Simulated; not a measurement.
System: ScBRh₃, space group Pm-3m (No. 221).

The cell holds 5 atoms.

Computed with an electronic-structure code: volume and cell lengths of one structure relaxed by several density functionals; plane waves with PAW datasets, Γ-centred k mesh. All runs: no spin polarisation.

occupations Gaussian; smearing width 0.1 eV.

The space group named is that of the starting cell.

What does the calculation give for the volume by functional? The cases: PBE+D3(BJ); PBEsol; PBE.

PBEsol gives 13.491 Å³/atom, PBE+D3(BJ) 13.549 Å³/atom and PBE 13.963 Å³/atom.

```tsv
functional	volume (Å³/atom)
PBE+D3(BJ)	13.549
PBEsol	13.491
PBE	13.963
```

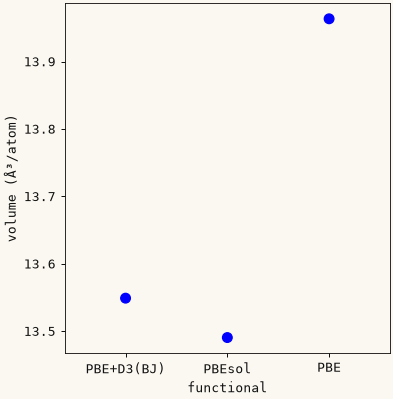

Cost: 3 of the runs behind this (inputs of 5 atoms) took 39 to 49 s of wall time each, on one thread of AMD EPYC 7R43 (Zen 3). The hosts were shared, so the times are rough. The program was a development build.
